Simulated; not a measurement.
System BaTiO3 (space group Amm2, No. 38); source of the atomic positions: a calculation's input that goes back to an entry of the Crystallography Open Database (an earlier step may have relaxed or displaced it).

```yaml
crystal:
  lattice:
    - [3.96341, 0.00000, 0.00000]
    - [0.00000, 5.71549, 0.00000]
    - [0.00000, 0.00000, 5.74842]
  atoms:
    - { symbol: Ba, position: [0.00000, 0.50000, 0.50841] }
    - { symbol: Ti, position: [0.50000, 0.50000, 0.02396] }
    - { symbol: O, position: [0.00000, 0.50000, 0.99039] }
    - { symbol: O, position: [0.50000, 0.25691, 0.23706] }
    - { symbol: O, position: [0.50000, 0.74309, 0.23706] }
    - { symbol: Ba, position: [0.00000, 0.00000, 0.00841] }
    - { symbol: Ti, position: [0.50000, 0.00000, 0.52396] }
    - { symbol: O, position: [0.00000, 0.00000, 0.49039] }
    - { symbol: O, position: [0.50000, 0.75691, 0.73706] }
    - { symbol: O, position: [0.50000, 0.24309, 0.73706] }
```

Bonds are taken as O–Ti below 2.5 Å; Ba is left out of the net, as the electropositive filling of the structure. The graph is simplified in the usual way: terminal and isolated atoms are pruned, two-connected atoms become edges.

What net does this leave?

The result is a uninodal 6-connected, three-periodic net: Ti is a 6-connected node. O becomes part of the edges. It is the pcu net, known from NaCl, ReO3 and the B-X framework of perovskite. It is a single net, without interpenetration.

```
node  links  point symbol  coordination sequence
  Ti      6      4^12.6^3     6 18 38 66 102 146
```

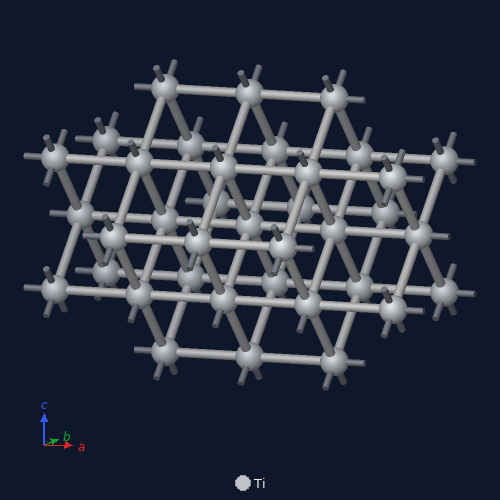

Nodes are coloured by element. Short stubs are edges that leave the cut-out.

Timing: the r2SCAN single point behind this (5 atoms in its input) needed 4.9 s of wall time on 4 threads (processor not recorded). Launch command: `dft run input.yaml --threads 4 --pin off --max-ram 4608MiB --backend cpu --events-out ev --progress --plain --runs-dir out`. The program was a development build.
